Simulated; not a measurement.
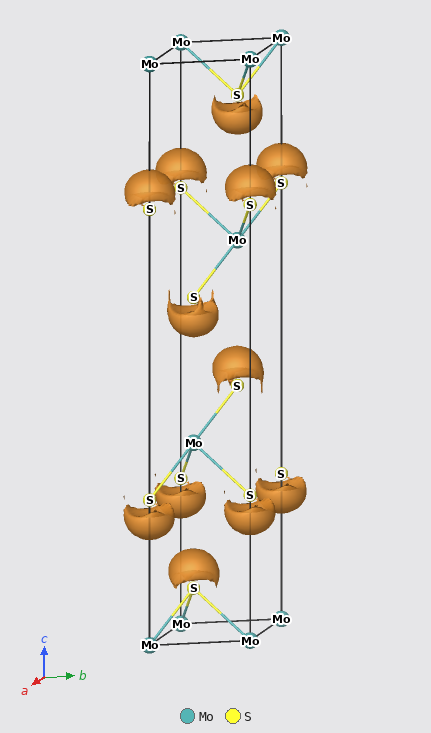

Figure 1: MoS$_{2}$. Isosurface of the ELF at 0.85 (orange), seen slightly off an axis. Only the valence region is drawn (cores and ρ < 0.01 e/Å³ removed). Sticks mark near contacts.

Space group R-3m; not relaxed (largest force 1.8 eV/Å); computed pressure about 15 GPa in this cell.

All numbers below come from Kohn-Sham DFT of a periodic cell, PBE, built-in PAW.

Core electrons are frozen (PAW), and the valence fields are smoothed inside the atomic spheres.

```xyz
9
Lattice="3.1281 0.0000 0.0000 -1.5641 2.7091 0.0000 0.0000 0.0000 18.0971" Properties=species:S:1:pos:R:3 pbc="T T T"
Mo    0.0000    0.0000    0.0000
Mo    1.5641    0.9030    6.0323
Mo    0.0000    1.8060   12.0648
S     0.0000    0.0000    4.5243
S     1.5641    0.9030   10.5566
S     0.0000    1.8060   16.5890
S     1.5641    0.9030    1.5080
S     0.0000    1.8060    7.5405
S     0.0000    0.0000   13.5728
```

Identify the bonds, lone pairs and shells in this picture.

Answer. At this value the surface marks out six lobes on S, pointing away from the bonds (lone pairs), counted in one cell of 9 atoms. Regions shared between cells count once. Profiles from the grid: Mo–S (2.35 Å): the ELF peaks at about 0.80 in the valence shell of S, 0.8 Å from its nucleus, and is about 0.40 at the midpoint.

Metal or insulator at this level of theory?

Answer. It has no gap at the Fermi level in this calculation; for some compounds with open d or f shells that is a failure of the functional, or of the magnetic order tried, and not a property.

Time and hardware: the PBE single point behind this (3 atoms in its input) needed 3.6 s of wall time on 2 threads of Arm Neoverse V2, with a peak memory of 0.38 GiB. The command was `dft run input.yaml --threads 2 --pin off --max-ram 5120MiB --backend cpu --events-out ev --progress --plain --runs-dir out`. The host was shared, and the program was a development build.
